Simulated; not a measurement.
**Al9Ga9SbN17 (cell with a defect): density, localisation and related maps**

The calculation's input:

```
crystal:
  lattice:
    - [1.0e-10, 5.4944476069, -5.1427755738]
    - [4.7583312073, -2.7472238035, -5.1427755738]
    - [-4.7583312073, -2.7472238034, -5.1427755738]
  atoms:
    - { symbol: Al, position: [0.0002348709, 0.0002348709, 0.0002348709] }
    - { symbol: Al, position: [0.3335682043, 0.6669015376, 0.0002348709] }
    - { symbol: Al, position: [0.0002348709, 0.3335682043, 0.6669015376] }
    - { symbol: Al, position: [0.6669015376, 0.3335682043, 0.0002348709] }
    - { symbol: Al, position: [0.3335682043, 0.0002348709, 0.6669015376] }
    - { symbol: Al, position: [0.0002348709, 0.6669015376, 0.3335682043] }
    - { symbol: Al, position: [0.6669015376, 0.6669015376, 0.6669015376] }
    - { symbol: Al, position: [0.3335682043, 0.3335682043, 0.3335682043] }
    - { symbol: Al, position: [0.6669015376, 0.0002348709, 0.3335682043] }
    - { symbol: Ga, position: [0.9453540963, 0.2786874296, 0.2786874296] }
    - { symbol: Ga, position: [0.2786874296, 0.9453540963, 0.2786874296] }
    - { symbol: Ga, position: [0.9453540963, 0.612020763, 0.9453540963] }
    - { symbol: Ga, position: [0.612020763, 0.612020763, 0.2786874296] }
    - { symbol: Ga, position: [0.2786874296, 0.2786874296, 0.9453540963] }
    - { symbol: Ga, position: [0.9453540963, 0.9453540963, 0.612020763] }
    - { symbol: Ga, position: [0.612020763, 0.9453540963, 0.9453540963] }
    - { symbol: Ga, position: [0.2786874296, 0.612020763, 0.612020763] }
    - { symbol: Ga, position: [0.612020763, 0.2786874296, 0.612020763] }
    - { symbol: Sb, position: [0.0738899677, 0.407223301, 0.407223301] }
    - { symbol: "N", position: [0.407223301, 0.0738899677, 0.407223301] }
    - { symbol: "N", position: [0.0738899677, 0.7405566343, 0.0738899677] }
    - { symbol: "N", position: [0.7405566343, 0.7405566343, 0.407223301] }
    - { symbol: "N", position: [0.407223301, 0.407223301, 0.0738899677] }
    - { symbol: "N", position: [0.0738899677, 0.0738899677, 0.7405566343] }
    - { symbol: "N", position: [0.7405566343, 0.0738899677, 0.0738899677] }
    - { symbol: "N", position: [0.407223301, 0.7405566343, 0.7405566343] }
    - { symbol: "N", position: [0.7405566343, 0.407223301, 0.7405566343] }
    - { symbol: "N", position: [0.123943284, 0.123943284, 0.123943284] }
    - { symbol: "N", position: [0.4572766173, 0.7906099507, 0.123943284] }
    - { symbol: "N", position: [0.123943284, 0.4572766173, 0.7906099507] }
    - { symbol: "N", position: [0.7906099507, 0.4572766173, 0.123943284] }
    - { symbol: "N", position: [0.4572766173, 0.123943284, 0.7906099507] }
    - { symbol: "N", position: [0.123943284, 0.7906099507, 0.4572766173] }
    - { symbol: "N", position: [0.7906099507, 0.7906099507, 0.7906099507] }
    - { symbol: "N", position: [0.4572766173, 0.4572766173, 0.4572766173] }
    - { symbol: "N", position: [0.7906099507, 0.123943284, 0.4572766173] }
  host:
    lattice:
      - [3.1722208049, 0.0, 0.0]
      - [-1.5861104024, 2.7472238034, 0.0]
      - [0.0, 0.0, 5.1427755738]
    atoms:
      - { symbol: Al, position: [0.0, 0.0, 0.9992953872] }
      - { symbol: Ga, position: [0.6666666667, 0.3333333333, 0.4972710445] }
      - { symbol: "N", position: [0.6666666667, 0.3333333333, 0.1116634303] }
      - { symbol: "N", position: [0.0, 0.0, 0.628170148] }
basis:
  ecutwfc: 420
  xc_grid: 2
kpoints:
  mp_grid: { grid: [2, 2, 2], shift: [0.5, 0.5, 0.5] }
hamiltonian:
  xc: pbe
scf:
  occupations: { method: gaussian, width: 0.01 }
output:
  forces: true
  stress: false
  eigenvalues: true
  charged_corrections:
    defect_position: [0.07388997, 0.4072233, 0.4072233]
    epsilon: [[9.3114, 0.0, 0.0], [0.0, 9.3114, 0.0], [0.0, 0.0, 10.5144]]
  write_density: true
  write_potential: true
  elf: true
  volumetric_format: npy
relax:
  adjacent_minimum: "off"
  f_tol: 0.025
  max_steps: 45
```

Run with:

```sh
dft run input.yaml --threads 4 --pin off --max-ram 10240MiB --backend cpu --events-out ev --progress --plain --runs-dir out
```

The fields are those of the run's last geometry, not of the input's.

Theory: DFT PBE, scalar-relativistic, plane waves, PAW.

In a PAW calculation such maps are meaningful between the atoms, not at the nuclei.

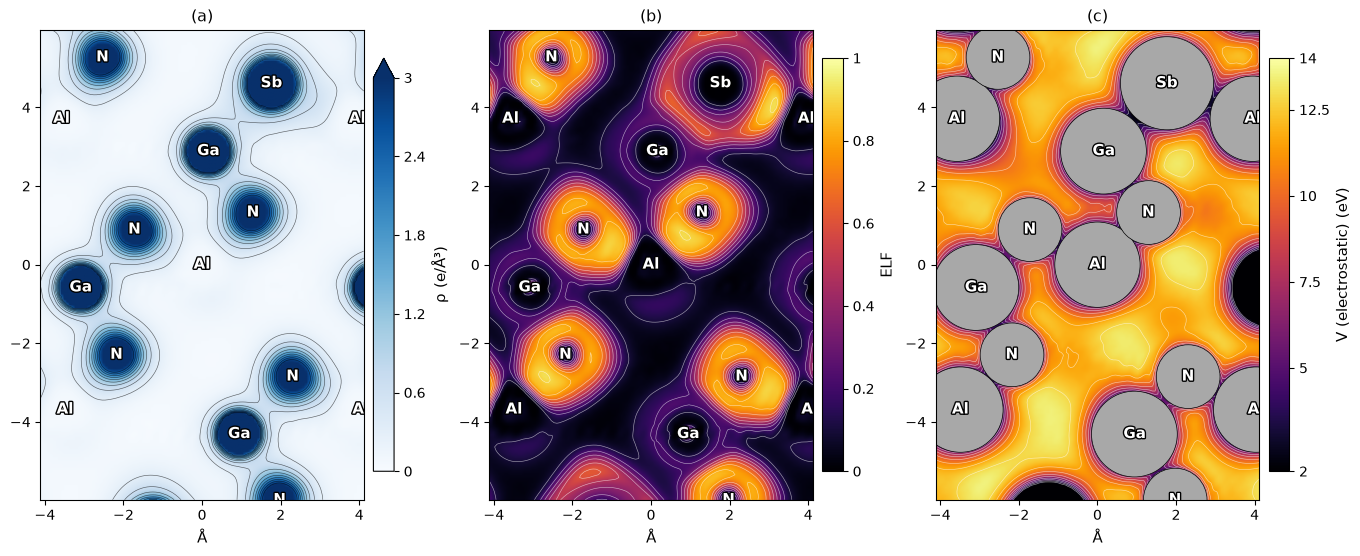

Figure 1. (a) valence pseudo-density; (b) electron localisation function; (c) electrostatic potential energy of an electron on the (011̄) plane of the calculation cell. Grey discs cover the atomic cores in the potential map.

Q: What do the fields say about this system?

A: The section cuts through Al, Ga, Sb and N sites.
Al–N (1.86 Å): ρ is about 0.73 e/Å³ halfway; the ELF peaks at about 0.90 between the atoms: a shared but strongly polarised pair.
Ga–N (1.94 Å): ρ is about 0.75 e/Å³ halfway; the ELF peaks at about 0.85 in the valence shell of N, 0.7 Å from its nucleus, and is about 0.45 at the midpoint.
Al–Sb (2.36 Å): the density is about 0.62 e/Å³ at the midpoint; the ELF is about 0.80 at the midpoint.
Ga–Sb (2.37 Å): ρ at the midpoint is about 0.63 e/Å³; the ELF reaches about 0.60 near the midpoint.
Al–N (1.88 Å): ρ at the midpoint is about 0.71 e/Å³; the ELF peaks at about 0.90 between the atoms: a polar covalent bond.
Between the atoms the lowest density in this plane is 0.02 e/Å³.
Outside the cores the potential energy rises away from the atoms and is highest about 1.9 Å from the nearest atoms; its zero is arbitrary.

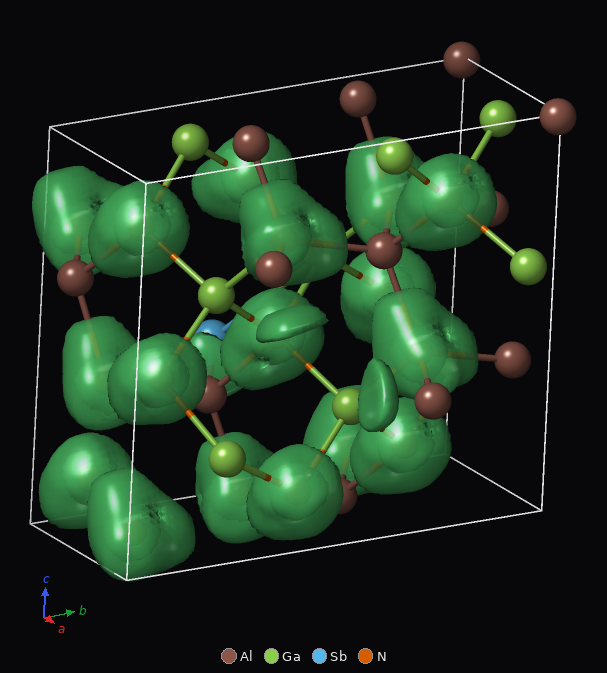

Figure 2. Isosurface of the electron localisation function at 0.75 (green), seen slightly off an axis. Only the valence region is drawn (cores and ρ < 0.01 e/Å³ removed). Sticks mark near contacts.

Q: Identify the bonds, lone pairs and shells in this picture.

A: The surface consists of three regions between bonded Al–Sb atoms (shared pairs) and 17 regions on N in which the atom's valence shell and bonds are merged, counted in one cell of 36 atoms. Any copies at cell faces, edges or corners count once. Along the contacts the grid gives the following. Al–N (1.83 Å): the ELF peaks at about 0.90 between the atoms (a polar covalent bond). Ga–N (1.93 Å): the ELF peaks at about 0.85 in the valence shell of N, 0.6 Å from its nucleus, and is about 0.45 at the midpoint.

Q: Metal or insulator at this level of theory?

A: It is gapped, with a Kohn–Sham gap of 2.4 eV at the computed k-points (the band edges may lie off the mesh, which would make the gap smaller).

Cost: a run of the PBE relaxation behind this (36 atoms in its input) took 51 s (wall time) on 4 threads of Arm Neoverse V2, with a peak memory of 0.97 GiB. The machine was shared, so the time is rough. The program was a development build.
